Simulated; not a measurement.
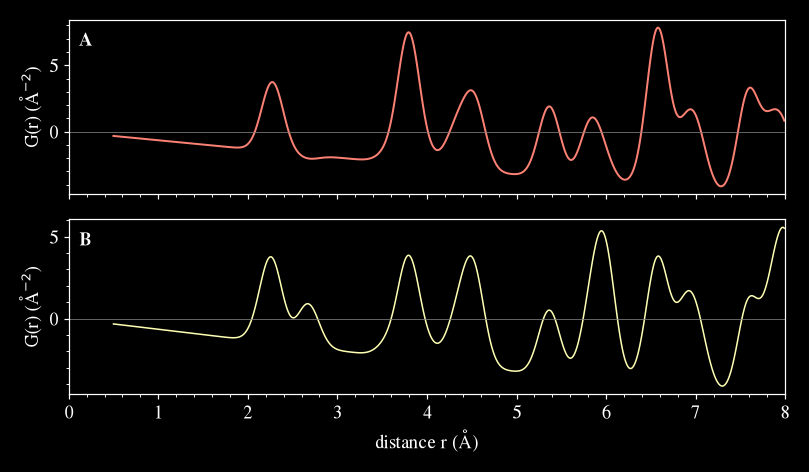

Two calculated pair distribution functions of the same structure of VCu3S4, one with X-ray weights (atomic numbers) and one with neutron weights (tabulated coherent scattering lengths, natural isotope mix where the element has one), both with peak width σ = 0.12 Å. It is based on the input geometry of an electronic-structure calculation (not necessarily at equilibrium).

```cif
data_structure
_symmetry_space_group_name_H-M 'P 1'
_symmetry_Int_Tables_number 1
_cell_length_a 5.3700
_cell_length_b 5.3700
_cell_length_c 5.3700
_cell_angle_alpha 90.000
_cell_angle_beta 90.000
_cell_angle_gamma 90.000
_cell_volume 154.85
loop_
_atom_site_label
_atom_site_type_symbol
_atom_site_fract_x
_atom_site_fract_y
_atom_site_fract_z
_atom_site_occupancy
V1 V 0.00000 0.00000 0.00000 1
Cu1 Cu 0.50000 0.00000 0.00000 1
Cu2 Cu 0.00000 0.50000 0.00000 1
Cu3 Cu 0.00000 0.00000 0.50000 1
S1 S 0.23500 0.23500 0.23500 1
S2 S 0.23500 0.76500 0.76500 1
S3 S 0.76500 0.76500 0.23500 1
S4 S 0.76500 0.23500 0.76500 1
```

Tell the X-ray curve from the neutron curve.

Curve A is the neutron PDF and B the X-ray PDF. The weight that changes most is that of Cu–Cu (first at 3.80 Å): 0.25 for X-rays, 0.46 for neutrons. The scattering length of V is negative, so pairs with the other elements point downwards in the neutron curve.

Give the weight with which each partial g(r) enters the total (Faber–Ziman weights, summing to 1).

```csv
pair,X-ray,neutron
V–V,0.02,0.00
V–Cu,0.13,-0.02
V–S,0.10,-0.01
Cu–Cu,0.25,0.46
Cu–S,0.37,0.45
S–S,0.14,0.11
```

Scattering lengths used: V -0.38 fm, Cu 7.72 fm, S 2.85 fm.

The run behind this (8 atoms in its input) needed 19 s of wall time on 2 threads (processor not recorded). The program was a development build.
